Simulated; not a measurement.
The coordinates of a crystal:

```cif
data_structure
_symmetry_space_group_name_H-M 'P 1'
_symmetry_Int_Tables_number 1
_cell_length_a 3.8191
_cell_length_b 3.8191
_cell_length_c 3.8970
_cell_angle_alpha 90.000
_cell_angle_beta 90.000
_cell_angle_gamma 90.000
_cell_volume 56.84
loop_
_atom_site_label
_atom_site_type_symbol
_atom_site_fract_x
_atom_site_fract_y
_atom_site_fract_z
_atom_site_occupancy
Ti1 Ti 0.00000 0.00000 0.00000 1
Pt1 Pt 0.00000 0.50000 0.50000 1
Pt2 Pt 0.50000 0.00000 0.50000 1
Pt3 Pt 0.50000 0.50000 0.00000 1
```

### What would you see if this were drawn?

Composition: TiPt$_{3}$. Strictly the space group is P4/mmm (No. 123, within 0.01 Å). It is a distorted form of a primitive cubic structure, space group Pm-3m (No. 221) within 0.25 Å: Cu₃Au (L1₂) type. The cell has 4 atoms, namely 1 Ti, 3 Pt. The Ti atoms are each bonded to twelve Pt in a cuboctahedral arrangement at 2.70 to 2.73 Å. Each Pt atom is coordinated by eight Pt and four Ti in a cuboctahedral arrangement (2.70 to 2.73 Å to Pt, 2.70 to 2.73 Å to Ti). The bonds build a three-dimensional framework.

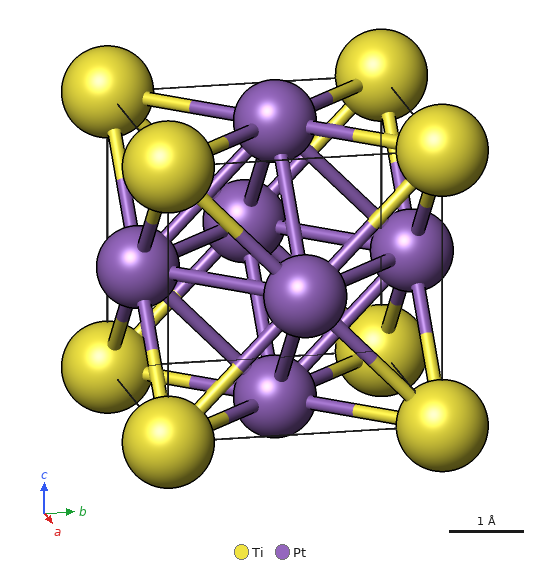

The crystal in a ball-and-stick representation, seen slightly off an axis. One unit cell is framed, with atoms on its boundary repeated.

Starting structure: a structure as deposited in the Crystallography Open Database. The cell was then strained or its atoms displaced on purpose. The program was used for an electronic-structure calculation on it.

At this level of theory the run's own cell isn't at rest (compressed, at 13 GPa), so its distances can differ from those at equilibrium, the more so the softer the solid.

Run time: the run behind this (4 atoms in its input) took 19 s of wall time on one thread of Intel Xeon 6975P-C (Granite Rapids), with a peak memory of 0.93 GiB. The command was `dft run input.yaml --threads 1 --pin off --max-ram 4096MiB --backend cpu --events-out ev --progress --plain --runs-dir out`. The host was shared, so the time is rough. The program was a development build.
